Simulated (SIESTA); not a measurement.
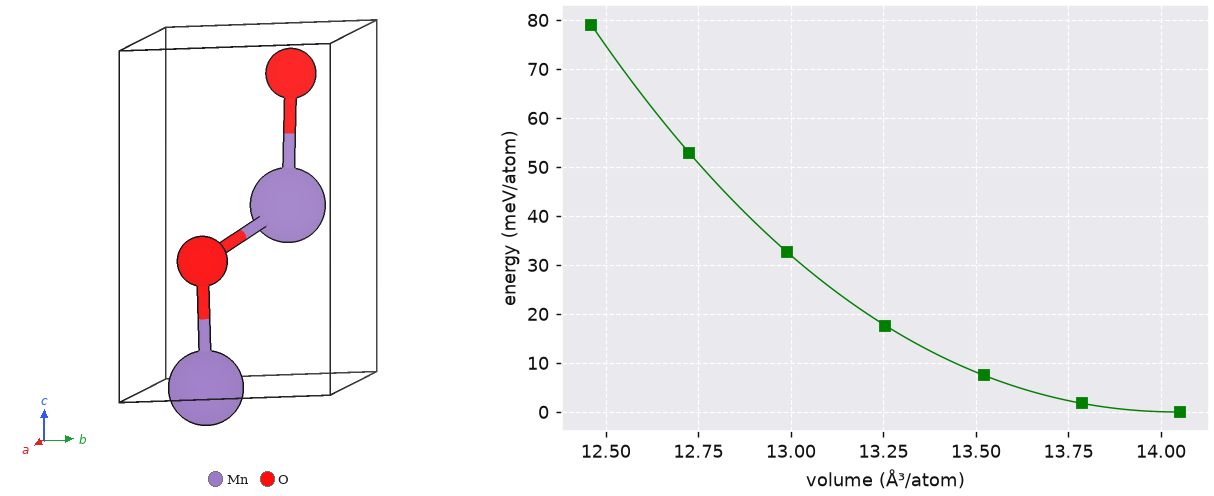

The picture above shows the energy against volume for MnO, space group P1 (No. 1). The conventional cell is drawn beside the plot.

Structure:
```
CELL_PARAMETERS angstrom
3.37170 0.00000 0.00000
-1.68585 2.91998 0.00000
0.00000 0.00000 5.38550
ATOMIC_POSITIONS crystal
Mn 0.65139 0.32060 0.50313
Mn 0.33732 0.67237 0.01206
O 0.66500 0.33927 0.87679
O 0.32086 0.65158 0.37275
```

Calculation (SIESTA 5.4.2): DFT in numerical atomic orbitals with pseudopotentials, collinear spins; energies at scaled volumes of the given cell, shape and fractions fixed, counted from the fit's minimum, third-order Birch-Murnaghan fit. Level: PBEsol+U, collinear spin. Hubbard U: Mn d 6.2 eV.

- k mesh: 9×9×5
- occupations: Fermi–Dirac
- smearing width: 0.05 eV
- potentials: PseudoDojo 0.5 standard, converted to PSML
- program settings: basis SZP, mesh cutoff 800 Ry

From this curve and the settings, what does the calculation give for the pressure at the same points?

The pressure falls from 17.77 GPa at volume 12.46 Å³/atom to −0.10 GPa at 14.05 Å³/atom.

| volume (Å³/atom) | pressure (GPa) |
| --- | --- |
| 12.46 | 17.77 |
| 12.73 | 13.96 |
| 12.99 | 10.63 |
| 13.26 | 7.53 |
| 13.52 | 4.73 |
| 13.79 | 2.26 |
| 14.05 | −0.10 |

Note: the fit and the printed pressures may not fully agree, or the minimum may lie near the end of the range; short basis over semicore shells; the atomic fractions, and in a volume scan the shape, are frozen while scaling, which makes layered, chain and framework solids too stiff.

Run time: the PBEsol+U equation of state behind this (4 atoms in its input) needed 20 min of wall time on one thread of Arm Neoverse V1. The host was shared with other jobs.
